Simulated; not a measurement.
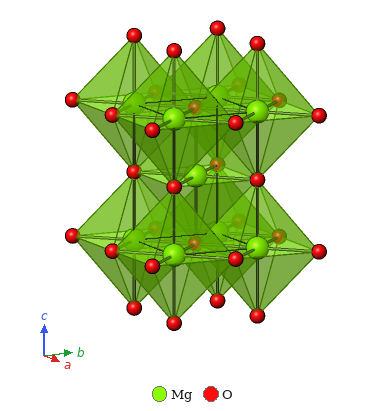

The figure gives a polyhedral picture of the atoms, viewed slightly off an axis. The box is the conventional unit cell; atoms on or close to its faces, edges and corners are drawn wherever they repeat. Some atoms of the next cells are drawn as well. Cell: a = 2.973 Å, b = 2.973 Å, c = 4.456 Å, α = 90.00°, β = 90.00°, γ = 90.00°.

- The stoichiometry is MgO.
- Space group: I4/mmm (No. 139). Lattice: body-centred tetragonal.
- Content of the cell: 2 Mg, 2 O (Z = 2).
- The polyhedra are MgO6 octahedra; they share corners and edges.
- The neighbours of Mg are six O in an octahedral arrangement at about 2.1 to 2.2 Å. Around each O lie six Mg in an octahedral arrangement at about 2.1 to 2.2 Å.
- The bonds build a three-dimensional framework.

Source of the structure: a structure based on an entry of the Crystallography Open Database. The cell was then strained or its atoms displaced on purpose. It was the input of a calculation with the program.

At this level of theory the cell isn't at rest (stretched, at -8 GPa), so its distances can differ from those at equilibrium, the more so the softer the solid.

The HSE06 single point behind this (2 atoms in its input) took 10 s of wall time on 4 threads of Intel Xeon 6975P-C (Granite Rapids), with a peak memory of 1 GiB. Launch command: `dft run input.yaml --threads 4 --pin off --max-ram 5529MiB --backend cpu --events-out ev --progress --plain --runs-dir out`. The host was shared, and the program was a development build.
